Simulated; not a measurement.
**CaGa₄: densities and their changes**

Space group I4/mmm. The cell comes from a database of computed structures, not from a measurement.

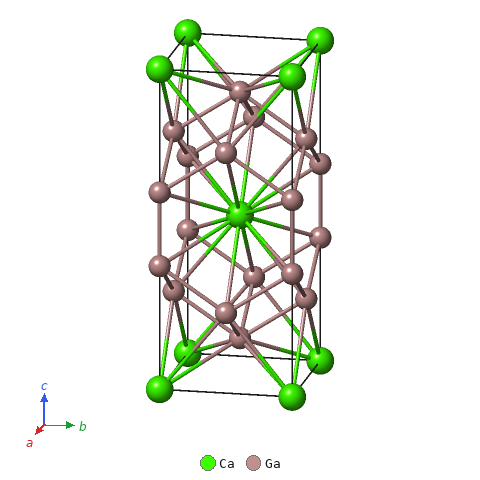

The conventional cell.

The calculation's input:

```
crystal:
  lattice:
    - [0.0, -4.3277044334, 0.0]
    - [4.3277044334, 0.0, 0.0]
    - [-2.1638522167, 2.1638522167, 5.3136198873]
  atoms:
    - { symbol: Ca, position: [0.0, 0.0, 0.0] }
    - { symbol: Ga, position: [0.25, 0.75, 0.5] }
    - { symbol: Ga, position: [0.75, 0.25, 0.5] }
    - { symbol: Ga, position: [0.38472918, 0.38472918, 0.76945836] }
    - { symbol: Ga, position: [0.61527082, 0.61527082, 0.23054164] }
basis:
  ecutwfc: 500
  fft_grid_basis: typed
kpoints:
  mp_grid: { grid: [8, 8, 8] }
hamiltonian:
  xc: r2scan
  pseudopotentials: { kind: paw }
scf:
  occupations: { method: gaussian, width: 0.05 }
output:
  forces: true
  stress: true
  eigenvalues: true
  bader: true
  write_density: true
  volumetric_format: npy
  elf: true
```

Run with:

```sh
dft run input.yaml --threads 2 --pin off --max-ram 4096MiB --backend cpu --events-out ev --progress --plain --runs-dir out
```

The picture shows the conventional cell (a = 4.33 Å, b = 4.33 Å, c = 10.63 Å, α = 90.00°, β = 90.00°, γ = 90.00°).

Method: DFT r2SCAN, scalar-relativistic, plane waves, PAW.

Core electrons are frozen (PAW), so the maps are meaningful between the atoms, not at the nuclei.

Part 1: Bonding charge

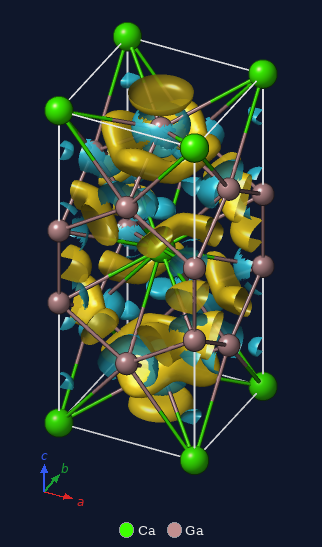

Bonding charge density, ρ(crystal) − Σ ρ(neutral atoms): yellow surfaces at +0.03 and cyan ones at −0.03 e/Å³, in the conventional cell seen at an oblique angle (the regions close to the nuclei are left out). Cores are masked to 1.0 Å (Ca) and 0.8 Å (Ga).

Read the map: where is density gained and where lost?

Ga–Ga (2.45 Å): Δρ is +0.1 e/Å³ at the midpoint, where it peaks: a build-up of bond charge.
Ca–Ga (3.30 Å): Δρ is −0.006 e/Å³ at the midpoint.
Over the whole cell, outside the masked cores, the largest gain, 0.1 e/Å³, lies 1.2 Å from a gallium nucleus, and the largest loss lies at the edge of the masked core of Ga.
In all about 0.21 e an atom is rearranged against the free atoms.
Bader charges: Ca +1.41 and Ga −0.47 to −0.23 e. Among metals such charges hang on how the charge between the atoms is shared out.

Part 2: States by energy

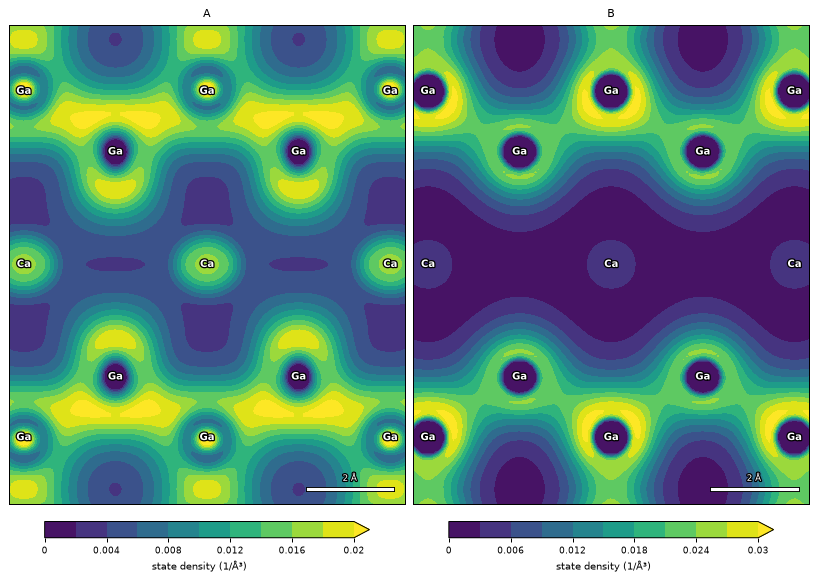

CaGa₄: densities of the states in two energy windows, on the (010) plane of the conventional cell.

The windows, about the Fermi level, are −11.6 to −7.7 eV and −1.2 to 0.0 eV. Which panel shows which?

Panel A: −1.2 to 0.0 eV, the filled states just under the Fermi level, mainly Ga 4p (85 %) and Ga 4s (15 %).
Panel B: −11.6 to −7.7 eV, the lower third of the occupied valence band, mainly Ga 4s (55 %) and Ga 4p (40 %).
The characters are Löwdin shares on a minimal set of atomic orbitals. At the bottom of an sp band the diffuse p orbitals of such a set take a share of s-like charge between the atoms, so the p share there is overstated.

Part 3: Moving an atom

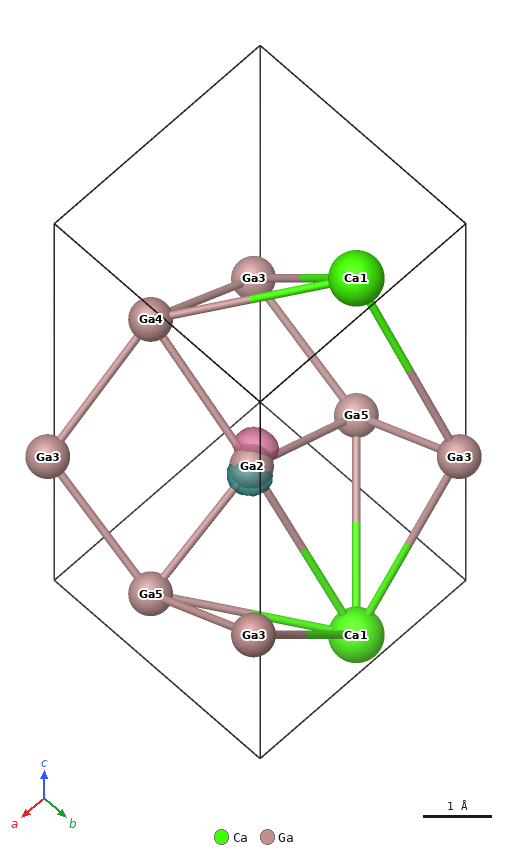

CaGa₄: one atom of the 5-atom cell (and its periodic copies) was moved a little. Density after less density before, teal at +5 and pink at −5 e/Å³, seen along [111]; cell a = 4.33 Å, b = 4.33 Å, c = 6.13 Å, α = 110.66°, β = 110.66°, γ = 90.00°. The lobes lie largely inside the PAW sphere, where the density is a smoothed one.

Find the displaced atom and its direction.

Ga2 moved towards the teal lobe, downwards in the picture. In the run the shift was 0.15 Å along [2 1 −1] in the axes of the cell drawn.

How much does the computed force on the atom change?

The force on it changes by 0.76 eV/Å along the move, against it: a stiffness of about 5.1 eV/Å² for this sublattice shift.

Part 4: Taking out a sublattice

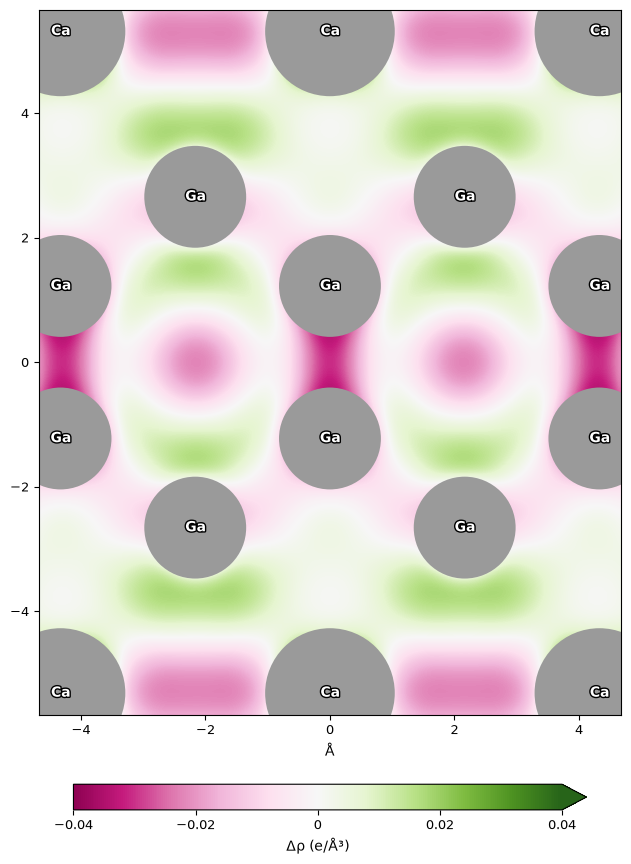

Density of the crystal less the densities of its Ca sublattice and of the rest (Ga), each computed alone with the atoms in place (the rest without spin, the Ca sublattice without): a map on the (100) plane of the conventional cell, with grey discs over the atomic cores. Cores are masked to 1.0 Å (Ca) and 0.8 Å (Ga).

What does the difference density show?

Over the whole cell, outside the masked cores, the largest gain, 0.017 e/Å³, lies 1.2 Å from a gallium nucleus, and the largest loss, 0.03 e/Å³, lies 0.9 Å from a gallium nucleus.
About 0.4 e is rearranged for each Ca atom.
By Bader's partition Ca carries +1.41 e, so it gives electrons to the rest. Among metals such charges hang on how the charge between the atoms is shared out.

How much energy binds the Ca sublattice to the rest, with both frozen?

E(crystal) − E(Ca sublattice) − E(rest) is −4.0 eV for each Ca atom (negative: bound). The references are the frozen sublattices, not the elements, so this isn't a formation energy. A moment in a sublattice run without spin would make it less negative.

Run times: 69 s (base cell), 23 s (state densities), 4.2 min (moved atom), 54 s (the rest) and 10 s (sublattice Ca), on 2 threads of Arm Neoverse N1, on a shared host.
